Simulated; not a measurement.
System: BP, space group P6_3mc (No. 186).

Starting cell:
```xyz
4
Lattice="3.1997 0.0000 0.0000 -1.5999 2.7710 0.0000 0.0000 0.0000 5.3055" Properties=species:S:1:pos:R:3 pbc="T T T"
B     1.5999    0.9237    2.6548
B     0.0000    1.8474    0.0020
P     1.5999    0.9237    4.6403
P     0.0000    1.8474    1.9876
```

How it was computed, with an electronic-structure code: proper piezoelectric stress tensor of an insulator from Berry phases at small strains, Voigt columns xx yy zz yz xz xy, Cartesian axes of the cell vectors; plane waves with PAW datasets, Γ-centred k mesh. Level: PBE, no spin polarisation.

- wave cutoff: 420 eV
- k mesh: 12×12×6
- occupations: fixed
- pressure: 0 GPa
- ions: relaxed
- strain amplitude: 0.002

What does the calculation give for the piezoelectric tensor e in Voigt notation?

The largest component is e33 = −0.319 C/m². Five components exceed 1 % of the largest: e15 = 0.100, e24 = 0.100, e31 = 0.132, e32 = 0.132, e33 = −0.319 C/m².

```csv
,xx,yy,zz,yz,xz,xy
x,0.000,0.000,0.000,0.000,0.100,0.000
y,0.000,0.000,0.000,0.100,0.000,0.000
z,0.132,0.132,-0.319,0.000,0.000,0.000
```

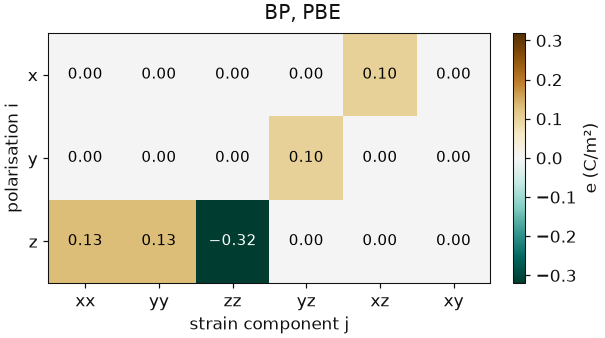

Keep in mind: a crossing between the sampled k points may be missed.

The PBE elastic-constant run behind this (4 atoms in its input) took 1.9 min of wall time on one thread of AMD EPYC 9R45 (Zen 5), with a peak memory of 0.54 GiB. The command was `dft run input.yaml --threads 1 --pin off --max-ram 2560MiB --backend cpu --events-out ev --progress --plain --runs-dir out`. The host was shared, so the time is rough. The program was a development build.
